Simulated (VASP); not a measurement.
System: Ga, space group C2/c (No. 15), 2 atoms in the primitive cell. The cell is scaled at fixed shape and fractional positions; at the middle volume, a = 4.26 Å, b = 4.26 Å, c = 3.33 Å, α = 90.66°, β = 90.66°, γ = 142.09°. Level of theory: PBEsol, VASP PAW PBE potentials, release 64 (Ga_d), no spin polarisation, no spin-orbit coupling, 10×10×8 k mesh, 520 eV cutoff, Fermi-Dirac smearing of 0.05 eV; code VASP 6.6.1.

It is a metal. At 18.54 Å³/atom some levels near the Fermi level are Γ single above at +1.63 eV, N single below at −1.34 eV and Γ single below at −1.62 eV (named by k point, degeneracy and side).

> How does each level move against the Fermi level from 17.43 Å³/atom to 19.66 Å³/atom?

Γ single above stays near +1.63 eV, N single below goes from −1.47 to −1.21 eV and Γ single below goes from −1.44 to −1.78 eV.

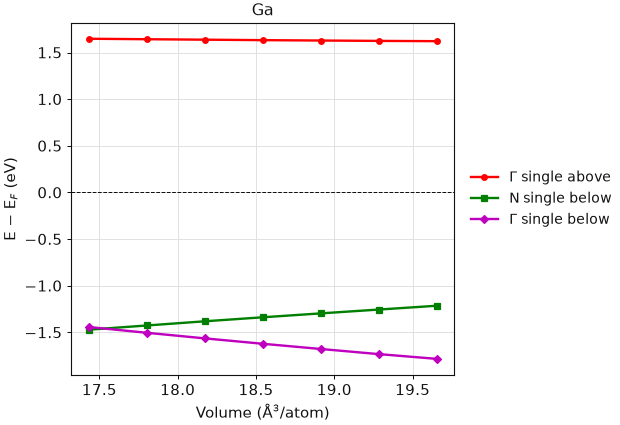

Levels at named k points against volume, from the Fermi level of each run. Each is named by its point, its degeneracy (spin aside) and its side of the Fermi level at the middle volume, where it is the nearest level on that side.

| volume | Γ single above (eV) | N single below (eV) | Γ single below (eV) |
| --- | --- | --- | --- |
| 17.43 Å³/atom | 1.65 | −1.47 | −1.44 |
| 17.80 Å³/atom | 1.64 | −1.43 | −1.50 |
| 18.17 Å³/atom | 1.64 | −1.38 | −1.56 |
| 18.54 Å³/atom | 1.63 | −1.34 | −1.62 |
| 18.91 Å³/atom | 1.63 | −1.30 | −1.68 |
| 19.28 Å³/atom | 1.62 | −1.25 | −1.73 |
| 19.66 Å³/atom | 1.62 | −1.21 | −1.78 |

The PAW data sets were made with another functional. This isn't the form of Ga at room conditions, which is orthorhombic. The Fermi level is that of this mesh and smearing. The pressure runs from 2 to −4 GPa along the series.

Wall times with 2 atoms in the input: PBEsol equation of state (6 runs), 45 to 61 s each; PBEsol single point, 58 s. They ran on one MPI rank of Intel Xeon 6975P-C (Granite Rapids). Launch command: `mpirun -np 1 vasp_std > vasp.out`. The times give a sense of scale, and aren't a controlled comparison. The hosts were shared, so the times are rough.
